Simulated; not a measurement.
LiTa$_{16}$ (cell with a defect)

```xyz
17
Lattice="6.6381 0.0000 0.0000 0.0000 6.6381 0.0000 0.0000 0.0000 6.6381" Properties=species:S:1:pos:R:3 pbc="T T T"
Ta    6.3761    6.4798    0.0091
Ta    3.5797    6.4796    0.0091
Ta    0.0311    3.2665    0.0090
Ta    6.6252    0.0052    3.3282
Ta    1.6587    1.8183    1.9298
Ta    3.2865    3.2665    0.0090
Ta    3.3305    0.0052    3.3282
Ta    4.9779    1.6548    1.6808
Ta    6.6045    3.3956    3.3280
Ta    1.6588    5.0316    1.6367
Ta    1.6587    1.8185    4.7261
Ta    3.3513    3.3956    3.3280
Ta    4.9779    4.9025    1.7015
Ta    4.9779    1.6548    4.9754
Ta    1.6588    5.0316    5.0195
Ta    4.9779    4.9025    4.9547
Li    1.6590    0.8300    0.0087
```

Computed without spin polarisation.

Computed with DFT PBE, scalar-relativistic, plane waves, PAW.

> What can the converged valence pseudo-density and electron localisation function tell about the bonding?

Li–Ta (2.16 Å): the density is about 0.43 e/Å³ at the midpoint; the ELF is about 0.20 at the midpoint: no shared electron pair shows on this line.
Ta–Ta (2.80 Å): the density is about 0.38 e/Å³ at the midpoint; the ELF is about 0.30 at the midpoint.

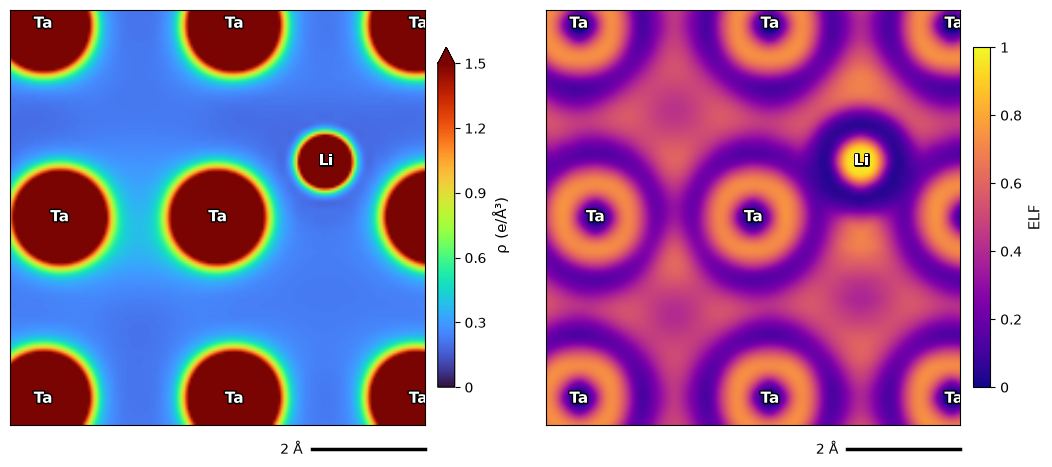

Computed valence pseudo-density and electron localisation function on the (001) plane of the calculation cell, in this order. 

Core electrons are frozen (PAW), and the valence fields are smoothed inside the atomic spheres.

Cost: the PBE relaxation behind this (17 atoms in its input) took 2 min of wall time on 4 threads of Intel Xeon 6975P-C (Granite Rapids), with a peak memory of 1.6 GiB. Launch command: `dft run input.yaml --threads 4 --pin off --max-ram 10240MiB --backend cpu --events-out ev --progress --plain --runs-dir out`. The host was shared, and the program was a development build.
